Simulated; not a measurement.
## What a change does: single-point calculation on TiO₂

System: TiO₂ (P4₂/mnm, 6 atoms in the cell).
Method of run A: DFT PBE, scalar-relativistic, plane waves, PAW, no spin polarisation.

The structure derives from an entry of the Crystallography Open Database. Text and figures count atoms from 1; the logs count them from 0 in places.

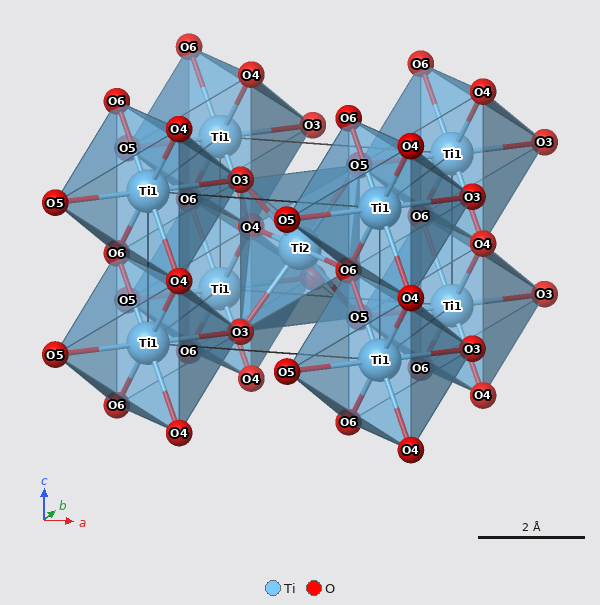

**Figure 1.** The structure (polyhedral view of the cell of the calculation, seen slightly off an axis; polyhedra are completed across the faces of the cell; atoms are numbered from 1 in the order of the input).

## Input, run A
```yaml
crystal:
  lattice:
    - [4.5922, 0.0, 0.0]
    - [0.0, 4.5922, 0.0]
    - [0.0, 0.0, 2.9574]
  atoms:
    - { symbol: Ti, position: [0.0, 0.0, 0.0] }
    - { symbol: Ti, position: [0.5, 0.5, 0.5] }
    - { symbol: O, position: [0.30496, 0.30496, 0.0] }
    - { symbol: O, position: [0.19504, 0.80496, 0.5] }
    - { symbol: O, position: [0.69504, 0.69504, 0.0] }
    - { symbol: O, position: [0.80496, 0.19504, 0.5] }
basis:
  ecutwfc: 420
kpoints:
  mp_grid: { grid: [6, 6, 10] }
hamiltonian:
  xc: pbe
scf:
  occupations: { method: gaussian, width: 0.02 }
output:
  forces: true
  stress: true
  eigenvalues: true
  populations: true
```

Command:
```bash
dft run input.yaml --threads 1 --pin off --max-ram 2560MiB --backend cpu --events-out ev --progress --plain --runs-dir out
```

Hardware: 1 thread of Arm Neoverse V2, 24 GiB of memory available, shared host.

## Output, shortened to warnings, some set-up lines, iterations and results (run A)
```
Basis set: ecut = 420 eV, 1217 PW (Γ), exchange–correlation on 64×64×40 points (8 copies of the dense FFT grid, shifted against one another)
Symmetry: 16 space group operations
k-points: 60 of 360
Initial density: superposition of atomic densities (neutral atoms: chi_scale 0, normalization atom), corrected by the library's trained network
[...]
SCF iter   1: F=—  HF=-7277.278016 eV  |F-HF|=—  |Δ(HF+E_count)|=         —  Δρ=2.16e-3  dr2=1.76e-3  ethr=1.77e-3  ⟨swp⟩=5.7  Hψ=7387  notcnv=0
SCF iter   2: F=—  HF=-7277.278733 eV  |F-HF|=—  |Δ(HF+E_count)|=   7.17e-4  Δρ=1.29e-3  dr2=5.43e-4  ethr=3.67e-6  ⟨swp⟩=2.6  Hψ=3583  notcnv=0  defer=86
SCF iter   3: F=—  HF=-7277.278978 eV  |F-HF|=—  |Δ(HF+E_count)|=   2.46e-4  Δρ=6.39e-4  dr2=1.48e-4  ethr=1.13e-6  ⟨swp⟩=2.0  Hψ=2696  notcnv=0  defer=86
SCF iter   4: F=—  HF=-7277.279125 eV  |F-HF|=—  |Δ(HF+E_count)|=   1.47e-4  Δρ=1.82e-4  dr2=1.73e-5  ethr=3.08e-7  ⟨swp⟩=2.3  Hψ=2712  notcnv=0  defer=86
SCF iter   5: F=—  HF=-7277.279117 eV  |F-HF|=—  |Δ(HF+E_count)|=   8.39e-6  Δρ=3.50e-5  dr2=8.42e-7  ethr=3.60e-8  ⟨swp⟩=2.0  Hψ=2452  notcnv=0  defer=86
SCF iter   6: F=-7277.279117 eV  HF=-7277.279117 eV  |F-HF|=4.94e-8  |Δ(HF+E_count)|=   3.12e-7  Δρ=9.36e-6  dr2=7.03e-8  ethr=2.08e-10  ⟨swp⟩=5.9  Hψ=7722  notcnv=0
SCF 1 converged in 6 iterations: F = -7277.279117 eV  dr2 = 7.03e-8
SCF converged after 6 iterations
Free energy (F): -7277.279117 eV
Harris-Foulkes:  -7277.279117 eV  (|F-HF|=4.94e-8)
Internal energy: -7277.279117 eV  (E = F + TS)
E sigma→0 (E₀):  -7277.279117 eV
Fermi energy:    10.097161 eV
--- Per-component energies (eV) ---
  E_band       = -390.223419
  E_kinetic    = 1247.544945
  E_local      = -3084.276295  (includes V_loc(G=0)·N_el)
  E_nonlocal   = 196.440222
  E_hartree    = 1175.041727
  E_xc         = -492.947895
  E_vxc        = -624.336856  (∫ρ·V_xc dr)
  E_paw        = -2721.997090  (= ΣΔE_a)
  E_vpaw       = -475.681464  (= ΣTr[D̂ρ^β])
  E_aug_tail   = 0.010093  (compensation charges beyond the density's cutoff)
  E_ewald      = -3597.094824
  E_smearing   = -0.000000  (= −TS)
  E_closure    = -0.000000  (closes the sum)
  Σ components = -7277.279117   (vs F -7277.279117, Δ=0.00e0)
--- Forces (eV/Å), atoms counted from 1 ---
  atom   1  Ti     0.00000000    -0.00000000     0.00000000
  atom   2  Ti     0.00000000     0.00000000     0.00000000
  atom   3  O     -0.07004605    -0.07004605     0.00000000
  atom   4  O      0.07004605    -0.07004605     0.00000000
  atom   5  O      0.07004605     0.07004605     0.00000000
  atom   6  O     -0.07004605     0.07004605     0.00000000
  max |Σ_I F_I| component: 2.78e-17 eV/Å
--- Stress (GPa, compression-positive) ---
        5.655336       0.000000       0.000000
        0.000000       5.655336       0.000000
        0.000000       0.000000       4.844629
  P = ⅓ Tr σ = 5.3851 GPa (53.851 kbar)
--- Löwdin populations: 6 sites ---
  site symbol       q [e]
     0     Ti     10.6325
     1     Ti     10.6325
     2      O      6.6445
     3      O      6.6445
     4      O      6.6445
     5      O      6.6445
  spilling = 0.003273 (of n_electrons = 48.000000)
```

The input of run B differs as follows (lines with − go, lines with + come):
```diff
-    - [4.5922, 0.0, 0.0]
-    - [0.0, 4.5922, 0.0]
-    - [0.0, 0.0, 2.9574]
+    - [4.8436338156, 0.0, 0.0]
+    - [0.0, 4.8436338156, 0.0]
+    - [0.0, 0.0, 2.9961241559]
-    - { symbol: O, position: [0.30496, 0.30496, 0.0] }
-    - { symbol: O, position: [0.19504, 0.80496, 0.5] }
-    - { symbol: O, position: [0.69504, 0.69504, 0.0] }
-    - { symbol: O, position: [0.80496, 0.19504, 0.5] }
+    - { symbol: O, position: [0.3108633479, 0.3108633479, 0.0] }
+    - { symbol: O, position: [0.1891366521, 0.8108633479, 0.5] }
+    - { symbol: O, position: [0.6891366521, 0.6891366521, 0.0] }
+    - { symbol: O, position: [0.8108633479, 0.1891366521, 0.5] }
+  dispersion: d3bj
+  algorithm: direct_min
-  populations: true
```

Predict how the results change.

The total energies belong to different models, so their difference says nothing on which is more stable or more accurate. The gap on the mesh goes from 1.90 to 1.94 eV. The pressure goes from 5.39 to −17.43 GPa. The largest force goes from 0.099 to 0.002 eV/Å. The volume per atom goes from 10.39 to 11.72 Å³. The plane waves at Γ go from 1217 to 1367. On the same kind of shared host run B took about 3.7 times as long.

## Output, shortened to warnings, some set-up lines, iterations and results (run B)
```
Basis set: ecut = 420 eV, 1367 PW (Γ), exchange–correlation on 72×72×48 points (8 copies of the dense FFT grid, shifted against one another)
Symmetry: 16 space group operations
k-points: 60 of 360
Initial density: superposition of atomic densities (neutral atoms: chi_scale 0, normalization atom), corrected by the library's trained network
[...]
SCF iter   1: F=—  HF=-7278.300050 eV  |F-HF|=—  |Δ(HF+E_count)|=         —  Δρ=2.84e-3  dr2=4.14e-3  ethr=1.77e-3  ⟨swp⟩=5.0  Hψ=7268  notcnv=0
SCF iter   2: F=—  HF=-7278.302199 eV  |F-HF|=—  |Δ(HF+E_count)|=   2.15e-3  Δρ=2.01e-3  dr2=2.49e-3  ethr=8.63e-6  ⟨swp⟩=4.2  Hψ=5782  notcnv=0  defer=4
SCF iter   3: F=—  HF=-7278.301779 eV  |F-HF|=—  |Δ(HF+E_count)|=   4.20e-4  Δρ=4.05e-4  dr2=7.20e-5  ethr=1.18e-7  ⟨swp⟩=3.5  Hψ=7375  notcnv=0  defer=1
SCF iter   4: F=—  HF=-7278.301756 eV  |F-HF|=—  |Δ(HF+E_count)|=   2.29e-5  Δρ=2.90e-5  dr2=4.45e-7  ethr=9.09e-8  ⟨swp⟩=3.0  Hψ=3386  notcnv=0  defer=1
SCF iter   5: F=-7278.301756 eV  HF=-7278.301756 eV  |F-HF|=8.85e-9  |Δ(HF+E_count)|=   1.23e-8  Δρ=4.48e-6  dr2=1.07e-8  ethr=5.62e-10  ⟨swp⟩=4.2  Hψ=5234  notcnv=0  defer=1
SCF 1 converged in 5 iterations: F = -7278.301756 eV  dr2 = 1.07e-8
  Residual-converged pass: ⟨swp⟩=3.0  Hψ=3817  notcnv=0  max |occ|·‖R‖ = 6.6e-6 eV (tolerance 6.7e-6 eV)  dr2=1.07e-8  dr2_onsite=4.14e-9  max |Δocc| = 0.0e0
SCF converged after 5 iterations
Stability not checked: this state was not tested for a lower state beside it, because a direct minimisation reached the state, and no test of it is asked (direct_minimisation; see scf.lower_state_search)
Free energy (F): -7278.301756 eV
Harris-Foulkes:  -7278.301756 eV  (|F-HF|=8.85e-9)
Internal energy: -7278.301756 eV  (E = F + TS)
E sigma→0 (E₀):  -7278.301756 eV
Fermi energy:    8.169406 eV
--- Per-component energies (eV) ---
  E_band       = -468.158775
  E_kinetic    = 1233.023582
  E_local      = -3335.271858  (includes V_loc(G=0)·N_el)
  E_nonlocal   = 196.009981
  E_hartree    = 1265.144405
  E_xc         = -489.256068
  E_vxc        = -619.251793  (∫ρ·V_xc dr)
  E_paw        = -2719.872268  (= ΣΔE_a)
  E_vpaw       = -472.968169  (= ΣTr[D̂ρ^β])
  E_aug_tail   = 0.010205  (compensation charges beyond the density's cutoff)
  E_ewald      = -3426.771949
  E_disp       = -1.317788  (pairwise vdW)
  E_smearing   = -0.000000  (= −TS)
  E_closure    = -0.000000  (closes the sum)
  Σ components = -7278.301756   (vs F -7278.301756, Δ=0.00e0)
--- Forces (eV/Å), atoms counted from 1 ---
  atom   1  Ti     0.00000000    -0.00000000     0.00000000
  atom   2  Ti    -0.00000000     0.00000000     0.00000000
  atom   3  O      0.00120316     0.00120316     0.00000000
  atom   4  O     -0.00120316     0.00120316     0.00000000
  atom   5  O     -0.00120316    -0.00120316     0.00000000
  atom   6  O      0.00120316    -0.00120316     0.00000000
  max |Σ_I F_I| component: 1.30e-18 eV/Å
--- Stress (GPa, compression-positive) ---
      -17.435744       0.000000       0.000000
        0.000000     -17.435744       0.000000
        0.000000       0.000000     -17.410854
  P = ⅓ Tr σ = -17.4274 GPa (-174.274 kbar)
```

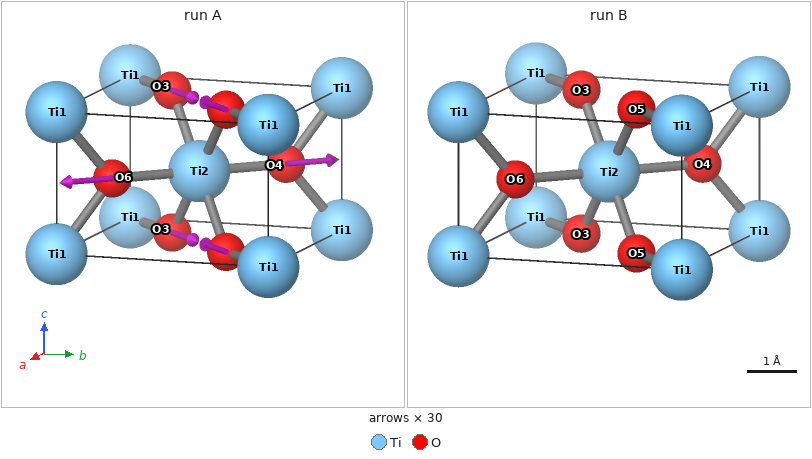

**Figure 2.** The two input geometries at one scale (ball-and-stick view of the cell of the calculation, seen slightly off an axis). The pink arrows on the first give the shifts of the atoms relative to the cell, with their mean removed, magnified 30 times. The largest moves relative to the cell, 0.040 Å, are those of O3, O4, O5 and O6. Ti stays in place. (The mean shift of all atoms is removed.) Cell: a = b 4.592 → 4.844 Å (+5.5 %), c 2.957 → 2.996 Å (+1.3 %). Volume +12.7 %. Among the contacts that change: Ti1–O3 1.981 → 2.129 Å, Ti1–O4 1.947 → 1.981 Å.

## The two runs side by side

```tsv
quantity	run A	run B
outcome	converged	converged
free energy per atom (eV)	−1212.8799	−1213.0503
gap on the mesh (eV)	1.90	1.94
pressure (GPa)	5.39	−17.43
volume per atom (Å³)	10.39	11.72
largest force (eV/Å)	0.099	0.002
SCF iterations	6	–
irreducible k-points	60	60
plane waves at Γ	1217	1367
wall time (shared host)	5.4 s	20 s
```

For run A: The cell is under a pressure of 5.4 GPa at this level, so it is not at its equilibrium volume. For run B: The cell is under a tension of 17.4 GPa at this level, so it is not at its equilibrium volume.
